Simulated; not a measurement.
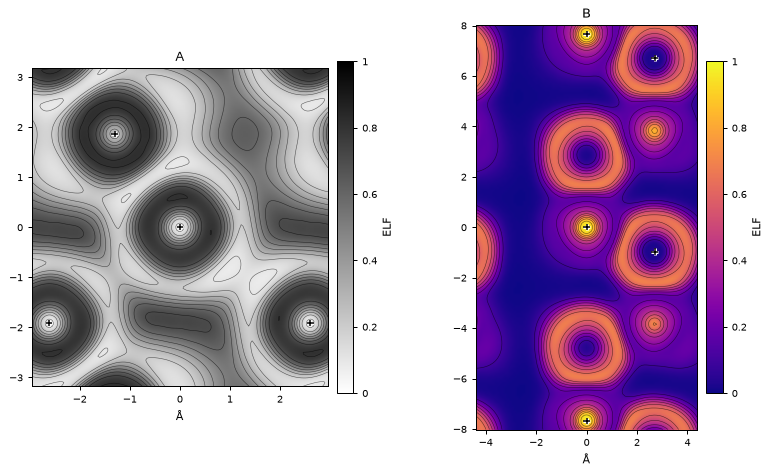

The ELF of 2 systems, each on a plane through atoms (crosses mark nuclei in the plane).

The calculation used DFT PBE, scalar-relativistic, plane waves, PAW.

System 1: CdTe, the (010) plane of the conventional cell. Space group Cc; a point of a scan over the structure, not its minimum; a cell that goes back to a database of computed crystals (as listed there, or changed since), not necessarily the ambient phase; PAW files of the earlier set (soft_1).

```cif
data_structure
_symmetry_space_group_name_H-M 'P 1'
_symmetry_Int_Tables_number 1
_cell_length_a 8.0989
_cell_length_b 4.6759
_cell_length_c 15.3371
_cell_angle_alpha 90.000
_cell_angle_beta 90.000
_cell_angle_gamma 90.000
_cell_volume 580.81
loop_
_atom_site_label
_atom_site_type_symbol
_atom_site_fract_x
_atom_site_fract_y
_atom_site_fract_z
_atom_site_occupancy
Cd1 Cd 0.33333 0.00877 0.00012 1
Cd2 Cd 0.83333 0.50877 0.00012 1
Cd3 Cd 0.33333 0.99123 0.50012 1
Cd4 Cd 0.83333 0.49123 0.50012 1
Cd5 Cd 0.16667 0.57485 0.25012 1
Cd6 Cd 0.66667 0.07485 0.25012 1
Cd7 Cd 0.16667 0.42515 0.75012 1
Cd8 Cd 0.66667 0.92515 0.75012 1
Te1 Te 0.33333 0.07018 0.18738 1
Te2 Te 0.83333 0.57018 0.18738 1
Te3 Te 0.33333 0.92982 0.68738 1
Te4 Te 0.83333 0.42982 0.68738 1
Te5 Te 0.16667 0.49464 0.43738 1
Te6 Te 0.66667 0.99464 0.43738 1
Te7 Te 0.16667 0.50536 0.93738 1
Te8 Te 0.66667 0.00536 0.93738 1
```

System 2: Zr3O, the (11̄0) plane of the conventional cell. Space group P6₃22; PAW files of the earlier set (soft_1).

```cif
data_structure
_symmetry_space_group_name_H-M 'P 1'
_symmetry_Int_Tables_number 1
_cell_length_a 5.6517
_cell_length_b 5.6517
_cell_length_c 5.2160
_cell_angle_alpha 90.000
_cell_angle_beta 90.000
_cell_angle_gamma 120.000
_cell_volume 144.29
loop_
_atom_site_label
_atom_site_type_symbol
_atom_site_fract_x
_atom_site_fract_y
_atom_site_fract_z
_atom_site_occupancy
Zr1 Zr 0.33945 0.00000 0.00000 1
Zr2 Zr 0.33945 0.33945 0.50000 1
Zr3 Zr 0.00000 0.33945 0.00000 1
Zr4 Zr 0.66055 0.00000 0.50000 1
Zr5 Zr 0.66055 0.66055 0.00000 1
Zr6 Zr 0.00000 0.66055 0.50000 1
O1 O 0.33333 0.66667 0.25000 1
O2 O 0.66667 0.33333 0.75000 1
```

### Match each panel to its system.

Panel A is system 2, Zr3O: the plane holds Zr and O. Zr–O (2.28 Å): the ELF peaks at about 0.80 in the valence shell of O, 0.6 Å from its nucleus, and drops to about 0.10 between the two atoms: no localised pair shows between them. Panel B is system 1, CdTe: the plane holds Cd and Te. Cd–Te (2.87 Å): the ELF is about 0.50 at the midpoint and 0.20 at its lowest between the atoms.

Wall-clock times with 8 atoms in the input: PBE single point, 37 s on 4 threads of Arm Neoverse V2; PBE cell relaxation, 1.7 min on 4 threads of Arm Neoverse V1. Launch command: `dft run input.yaml --threads 4 --pin off --max-ram 8192MiB --backend cpu --events-out ev --progress --plain --runs-dir out`. Each time covers all that its run computed. The hosts were shared, so the times are rough. The program was a development build.
